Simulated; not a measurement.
**WSi₂: a changed input and its effect**

System: WSi₂ (I4/mmm, 3 atoms in the cell).
Method of the first run: Kohn-Sham DFT of a periodic cell, LDA, built-in PAW, no spin polarisation.

The structure derives from an entry of the Crystallography Open Database. Text and figures count atoms from 1; the logs count them from 0 in places.

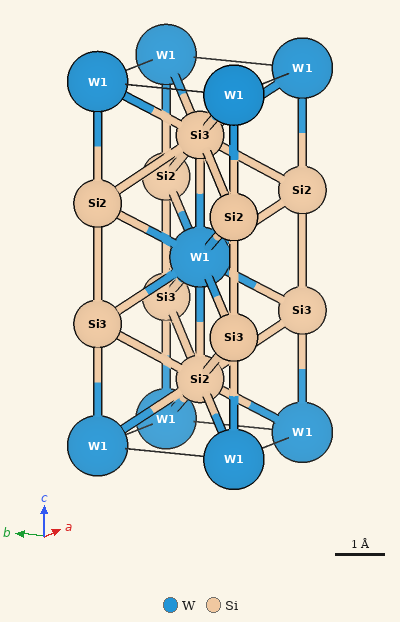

**Figure 1.** The structure as given in the input (ball-and-stick view of the cell 2 times as large as that of the calculation, set on its symmetry axes, seen at an oblique angle; atoms are numbered from 1 in the order of the input). Near neighbours in the crystal (not all of them lie inside the picture): W has 10 Si at 2.58 to 2.59 Å; Si has 5 Si at 2.55 to 2.60 Å and 5 W at 2.58 to 2.59 Å.

**Input, the first run**
```yaml
crystal:
  lattice:
    - [-1.5851824729, 1.5851824729, 3.8620387842]
    - [1.5851824729, -1.5851824729, 3.8620387842]
    - [1.5851824729, 1.5851824729, -3.8620387842]
  atoms:
    - { symbol: W, position: [0.0, 0.0, 0.0] }
    - { symbol: Si, position: [0.6653, 0.6653, 0.0] }
    - { symbol: Si, position: [0.3347, 0.3347, 0.0] }
hamiltonian:
  xc: lda
  pseudopotentials: { kind: paw }
kpoints:
  mp_grid: { grid: [12, 12, 12] }
scf:
  occupations: { method: fermi_dirac, width: 0.05 }
output:
  forces: true
  stress: true
  eigenvalues: true
```

Launched with:
```bash
dft run input.yaml --threads 2 --pin off --max-ram 5632MiB --backend cpu --events-out ev --progress --plain --runs-dir out
```

Hardware: 2 threads of Arm Neoverse V2, 24 GiB of memory available, shared host.

**Output, shortened to warnings, some set-up lines, iterations and results (the first run)**
```
Basis set: ecut = 420 eV, 761 PW (Γ)
Symmetry: 16 space group operations
k-points: 163 of 1728
Initial density: superposition of atomic densities (neutral atoms: chi_scale 0, normalization atom), corrected by the library's trained network
[...]
SCF iter   1: F=—  HF=-11348.458393 eV  |F-HF|=—  |Δ(HF+E_count)|=         —  Δρ=6.58e-3  dr2=1.45e-2  ethr=1.77e-3  ⟨swp⟩=5.4  Hψ=14337  notcnv=0
SCF iter   2: F=—  HF=-11348.455493 eV  |F-HF|=—  |Δ(HF+E_count)|=   2.90e-3  Δρ=3.42e-3  dr2=2.56e-3  ethr=6.57e-5  ⟨swp⟩=1.1  Hψ=3784  notcnv=0
SCF iter   3: F=—  HF=-11348.454949 eV  |F-HF|=—  |Δ(HF+E_count)|=   5.44e-4  Δρ=9.21e-4  dr2=2.02e-4  ethr=1.17e-5  ⟨swp⟩=2.4  Hψ=3305  notcnv=0
SCF iter   4: F=—  HF=-11348.454890 eV  |F-HF|=—  |Δ(HF+E_count)|=   5.94e-5  Δρ=8.94e-5  dr2=2.34e-6  ethr=9.18e-7  ⟨swp⟩=2.3  Hψ=3613  notcnv=0
SCF iter   5: F=—  HF=-11348.454891 eV  |F-HF|=—  |Δ(HF+E_count)|=   7.41e-7  Δρ=1.06e-5  dr2=2.11e-8  ethr=1.06e-8  ⟨swp⟩=2.4  Hψ=3487  notcnv=0
SCF iter   6: F=-11348.454891 eV  HF=-11348.454891 eV  |F-HF|=2.91e-10  |Δ(HF+E_count)|=  3.64e-12  Δρ=1.72e-6  dr2=9.43e-10  ethr=9.61e-11  ⟨swp⟩=2.1  Hψ=8366  notcnv=0
SCF 1 converged in 6 iterations: F = -11348.454891 eV  dr2 = 9.43e-10
SCF converged after 6 iterations
Free energy (F): -11348.454891 eV
Harris-Foulkes:  -11348.454891 eV  (|F-HF|=2.91e-10)
Internal energy: -11348.453053 eV  (E = F + TS)
E sigma→0 (E₀):  -11348.453972 eV
Entropy (-TS):   -0.001838 eV (-0.613 meV/atom)
Fermi energy:    17.269245 eV
--- Per-component energies (eV) ---
  E_band       = -70.111888
  E_kinetic    = 546.526271
  E_local      = -928.914800  (includes V_loc(G=0)·N_el)
  E_nonlocal   = 59.316675
  E_hartree    = 365.904236
  E_xc         = -381.282881
  E_vxc        = -341.835890  (∫ρ·V_xc dr)
  E_paw        = -9282.619700  (= ΣΔE_a)
  E_vpaw       = -137.012707  (= ΣTr[D̂ρ^β])
  E_aug_tail   = -0.000064  (compensation charges beyond the density's cutoff)
  E_ewald      = -1727.834604
  E_core_change = 0.451814  (= ΣΔE_core)
  E_smearing   = -0.001838  (= −TS)
  E_closure    = 0.000000  (closes the sum)
  Σ components = -11348.454891   (vs F -11348.454891, Δ=0.00e0)
--- Forces (eV/Å), atoms counted from 1 ---
  atom   1  W      0.00000000     0.00000000     0.00000000
  atom   2  Si     0.00000000    -0.00000000     0.05984465
  atom   3  Si    -0.00000000     0.00000000    -0.05984465
  max |Σ_I F_I| component: 1.39e-17 eV/Å
--- Stress (GPa, compression-positive) ---
        3.521113       0.000000      -0.000000
        0.000000       3.521113       0.000000
       -0.000000       0.000000       4.804076
  P = ⅓ Tr σ = 3.9488 GPa (39.488 kbar)
```

For the second run the input was changed thus:
```diff
-    - [-1.5851824729, 1.5851824729, 3.8620387842]
-    - [1.5851824729, -1.5851824729, 3.8620387842]
-    - [1.5851824729, 1.5851824729, -3.8620387842]
+    - [-1.5740969181, 1.5740969181, 3.8350306363]
+    - [1.5740969181, -1.5740969181, 3.8350306363]
+    - [1.5740969181, 1.5740969181, -3.8350306363]
```

How does the second run compare with the first run?

With the same functional and potentials, the second run lies 11.4 meV per atom higher. The pressure goes from 3.95 to 9.66 GPa. The largest force goes from 0.060 to 0.121 eV/Å. The volume per atom goes from 12.94 to 12.67 Å³. The cell is scaled evenly with the atoms at fixed fractional positions, so −ΔP/Δ ln V estimates the bulk modulus midway between the two volumes: about 270 GPa. The number of SCF iterations is the same.

**Output, shortened to warnings, some set-up lines, iterations and results (the second run)**
```
Basis set: ecut = 420 eV, 761 PW (Γ)
Symmetry: 16 space group operations
k-points: 163 of 1728
Initial density: superposition of atomic densities (neutral atoms: chi_scale 0, normalization atom), corrected by the library's trained network
[...]
SCF iter   1: F=—  HF=-11348.424033 eV  |F-HF|=—  |Δ(HF+E_count)|=         —  Δρ=6.54e-3  dr2=1.29e-2  ethr=1.77e-3  ⟨swp⟩=5.4  Hψ=14407  notcnv=0
SCF iter   2: F=—  HF=-11348.421418 eV  |F-HF|=—  |Δ(HF+E_count)|=   2.62e-3  Δρ=3.45e-3  dr2=2.52e-3  ethr=5.87e-5  ⟨swp⟩=1.2  Hψ=3777  notcnv=0
SCF iter   3: F=—  HF=-11348.420854 eV  |F-HF|=—  |Δ(HF+E_count)|=   5.64e-4  Δρ=8.67e-4  dr2=1.83e-4  ethr=1.14e-5  ⟨swp⟩=2.4  Hψ=3393  notcnv=0
SCF iter   4: F=—  HF=-11348.420796 eV  |F-HF|=—  |Δ(HF+E_count)|=   5.82e-5  Δρ=8.87e-5  dr2=2.21e-6  ethr=8.32e-7  ⟨swp⟩=2.3  Hψ=3603  notcnv=0
SCF iter   5: F=—  HF=-11348.420795 eV  |F-HF|=—  |Δ(HF+E_count)|=   4.69e-7  Δρ=1.04e-5  dr2=2.09e-8  ethr=1.00e-8  ⟨swp⟩=2.2  Hψ=3508  notcnv=0
SCF iter   6: F=-11348.420795 eV  HF=-11348.420795 eV  |F-HF|=2.26e-10  |Δ(HF+E_count)|=  3.26e-10  Δρ=1.57e-6  dr2=7.26e-10  ethr=9.51e-11  ⟨swp⟩=2.1  Hψ=8626  notcnv=0
SCF 1 converged in 6 iterations: F = -11348.420795 eV  dr2 = 7.26e-10
SCF converged after 6 iterations
Free energy (F): -11348.420795 eV
Harris-Foulkes:  -11348.420795 eV  (|F-HF|=2.26e-10)
Internal energy: -11348.419002 eV  (E = F + TS)
E sigma→0 (E₀):  -11348.419899 eV
Entropy (-TS):   -0.001793 eV (-0.598 meV/atom)
Fermi energy:    17.691392 eV
--- Per-component energies (eV) ---
  E_band       = -61.772790
  E_kinetic    = 548.812999
  E_local      = -914.662682  (includes V_loc(G=0)·N_el)
  E_nonlocal   = 59.702965
  E_hartree    = 362.269486
  E_xc         = -382.163041
  E_vxc        = -342.949614  (∫ρ·V_xc dr)
  E_paw        = -9282.827636  (= ΣΔE_a)
  E_vpaw       = -137.215551  (= ΣTr[D̂ρ^β])
  E_aug_tail   = -0.000053  (compensation charges beyond the density's cutoff)
  E_ewald      = -1740.002854
  E_core_change = 0.451814  (= ΣΔE_core)
  E_smearing   = -0.001793  (= −TS)
  E_closure    = 0.000000  (closes the sum)
  Σ components = -11348.420795   (vs F -11348.420795, Δ=0.00e0)
--- Forces (eV/Å), atoms counted from 1 ---
  atom   1  W     -0.00000000     0.00000000     0.00000000
  atom   2  Si     0.00000000     0.00000000     0.12100767
  atom   3  Si     0.00000000     0.00000000    -0.12100767
  max |Σ_I F_I| component: 1.39e-16 eV/Å
--- Stress (GPa, compression-positive) ---
        8.963496       0.000000       0.000000
        0.000000       8.963496      -0.000000
        0.000000      -0.000000      11.057551
  P = ⅓ Tr σ = 9.6615 GPa (96.615 kbar)
```

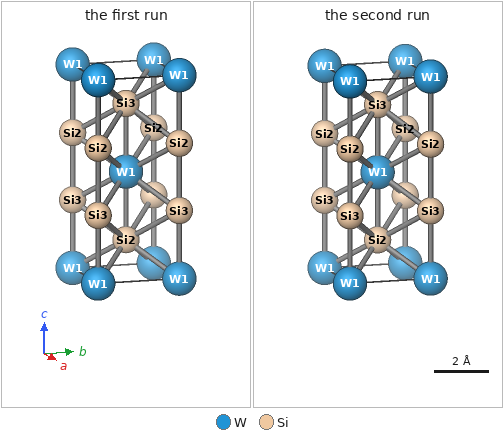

**Figure 2.** The two input geometries at one scale (ball-and-stick view of the cell 2 times as large as that of the calculation, set on its symmetry axes, seen slightly off an axis). No atom moves by more than 0.005 Å relative to the cell. The drawn cell changes as follows: a = b 3.170 → 3.148 Å (−0.7 %), c 7.724 → 7.670 Å (−0.7 %); the volume changes by −2.1 %. Among the contacts that change: Si2–Si3 2.596 → 2.578 Å, W1–Si2 2.585 → 2.567 Å.

**The two runs side by side**

| quantity | the first run | the second run |
| --- | --- | --- |
| outcome | converged | converged |
| free energy per atom (eV) | −3782.8183 | −3782.8069 |
| energy per atom, smearing taken to zero (eV) | −3782.8180 | −3782.8066 |
| gap on the mesh (eV) | 0.00 | 0.00 |
| pressure (GPa) | 3.95 | 9.66 |
| volume per atom (Å³) | 12.94 | 12.67 |
| largest force (eV/Å) | 0.060 | 0.121 |
| SCF iterations | 6 | 6 |
| irreducible k-points | 163 | 163 |
| plane waves at Γ | 761 | 761 |
| wall time (shared host) | 2.6 s | 2.6 s |

For both runs: Spin–orbit coupling is left out, which matters for W. For the second run: The cell is under a pressure of 9.7 GPa at this level, so it is not at its volume of zero pressure.
